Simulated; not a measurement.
```
CELL_PARAMETERS angstrom
-5.01223 2.89381 3.29488
0.00000 -5.78762 3.29488
5.01223 2.89381 3.29488
ATOMIC_POSITIONS crystal
Co 0.34980 0.84859 0.10009
B 0.50409 0.49872 0.00010
B 0.74368 0.24252 0.99232
B 0.99993 0.74867 0.25447
B 0.99995 0.00301 0.00018
B 0.24978 0.49873 0.25443
B 0.49012 0.24364 0.24044
B 0.74367 0.74084 0.49399
B 0.74482 0.98899 0.24048
B 0.99577 0.49462 0.49734
B 0.24199 0.24252 0.49400
B 0.50412 0.74864 0.75023
B 0.49014 0.98898 0.49514
B 0.74701 0.49462 0.74610
B 0.99580 0.24588 0.74612
B 0.24983 0.00299 0.75026
N 0.55983 0.05867 0.31015
N 0.82573 0.82566 0.32772
N 0.08314 0.58199 0.33497
N 0.32682 0.07624 0.57607
N 0.32679 0.32456 0.32770
N 0.57738 0.82565 0.57605
N 0.82742 0.57612 0.57774
N 0.08318 0.08352 0.83351
N 0.07728 0.32627 0.57775
N 0.35250 0.85134 0.83657
N 0.58463 0.58198 0.83346
N 0.82575 0.07625 0.07715
N 0.82742 0.32627 0.82761
N 0.08629 0.85138 0.10287
N 0.35246 0.58505 0.10279
N 0.57736 0.32455 0.07711
```

Spin-polarised.

Theory: DFT PBE+D3(BJ), scalar-relativistic, plane waves, PAW.

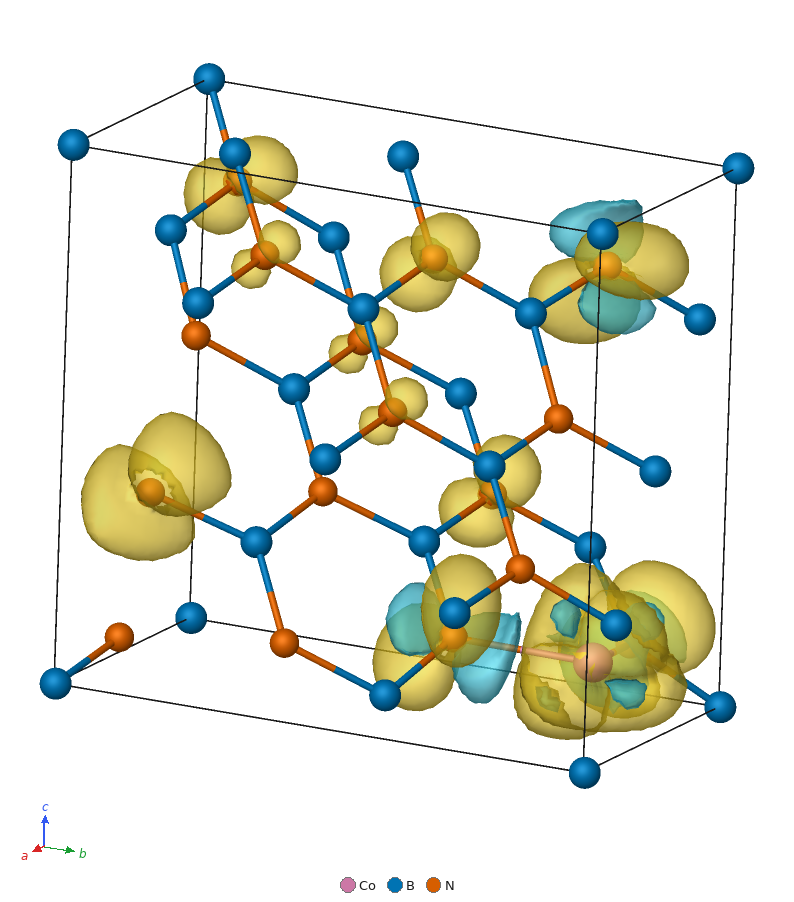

CoB15N16 (cell charge +1, with a compensating background) (cell with a defect). Isosurfaces of the magnetisation density (up minus down) at +0.008 (yellow) and −0.008 e/Å³ (cyan), seen slightly off an axis. Sticks mark near contacts.

The density is the valence pseudo-density of a PAW calculation; it isn't the true density close to the nuclei.

Question: Where is the spin, and how is it ordered?

Answer: The largest spin moments sit on Co: +0.6 μB in one cell of 32 atoms: a single local moment. The cell of the calculation (32 atoms) carries 1.0 μB of net spin moment.

Run time: the PBE+D3(BJ) relaxation behind this (32 atoms in its input) took 84 s of wall time on 4 threads of Arm Neoverse V2, with a peak memory of 0.95 GiB. The command was `dft run input.yaml --threads 4 --pin off --max-ram 10240MiB --backend cpu --events-out ev --progress --plain --runs-dir out`. The host was shared with other jobs. The program was a development build.
